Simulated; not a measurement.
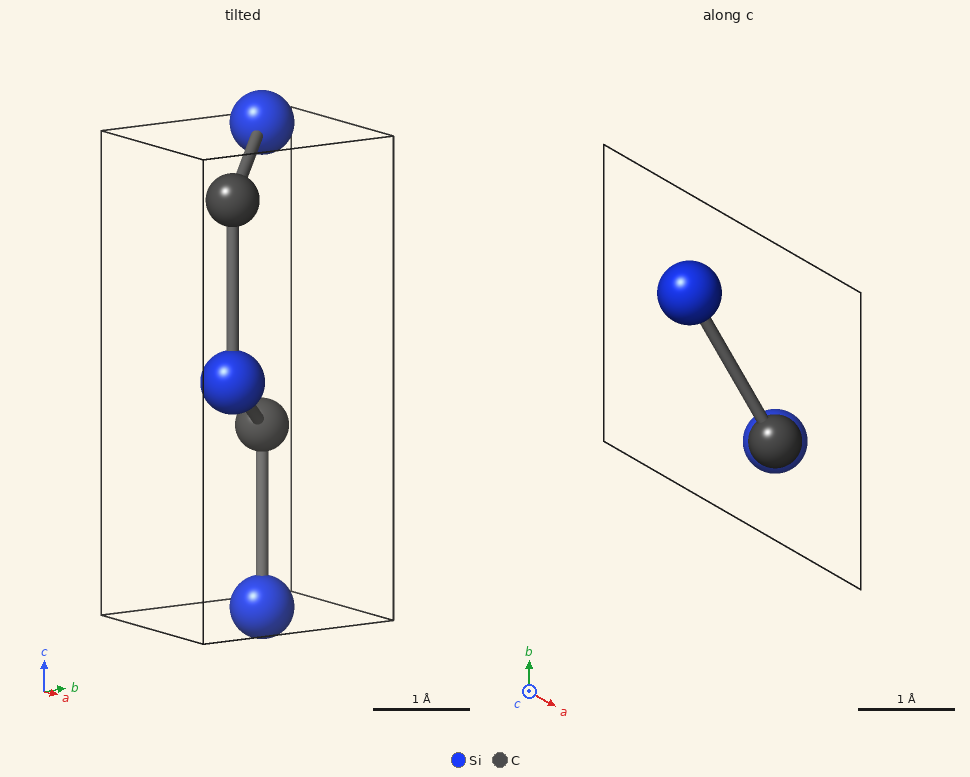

The crystal in a ball-and-stick representation, seen slightly off an axis and along the c axis. One conventional unit cell is framed, with atoms on its boundary repeated. Cell: a = 3.09 Å, b = 3.09 Å, c = 5.07 Å, α = 90.00°, β = 90.00°, γ = 120.00°.

Origin of the cell: a structure as deposited in the Crystallography Open Database. Earlier steps of the study may have refined or changed the cell and positions. A calculation with the program used it as input.

Question: Caption:

Answer: The stoichiometry is SiC. It belongs to space group P6_3mc (No. 186) and has a primitive hexagonal lattice. In terms of structure types, this is wurtzite. Counting shared atoms by their share gives 2 Si, 2 C, or 4 atoms. Each Si has four C in a tetrahedral arrangement at about 1.9 Å. Each C has four Si in a tetrahedral arrangement at about 1.9 Å. The bonds build a three-dimensional framework.

Method used: DFT PBE, scalar-relativistic, plane waves, PAW. It ran with a cutoff energy of 420 eV, k-points on a 12×12×6 grid, Gaussian smearing of 0.02 eV, no spin polarisation.

Question: How large a gap does the method give, if there is one?

Answer: A semiconductor at this level, with a gap of 2.31 eV, indirect.

Question: How charged are the atoms, by the Bader scheme?

Answer: Si +2.76 e; C -2.76 e.

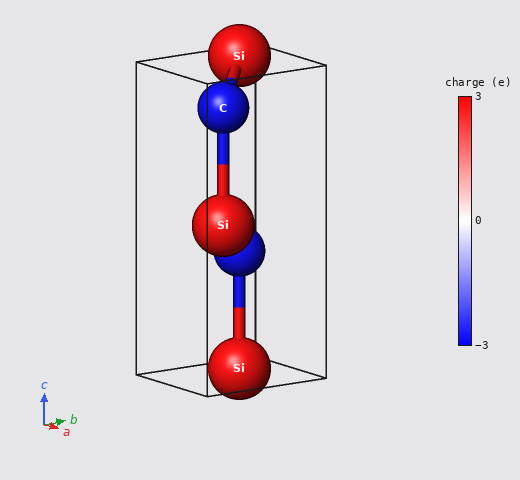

The atoms coloured by those charges. The run's cell of 4 atoms is drawn.

Question: Is this an equilibrium geometry for the method given?

Answer: Yes. All forces vanish to within 0.01 eV/Å. The pressure is 0.0 GPa, close to zero.

Cost: a run of the PBE single point behind this (4 atoms in its input) took 57 s on one thread of Arm Neoverse V1. Launch command: `dft run input.yaml --threads 1 --pin off --max-ram 2560MiB --backend cpu --events-out ev --progress --plain --runs-dir out`. The host was shared with other jobs. The program was a development build.
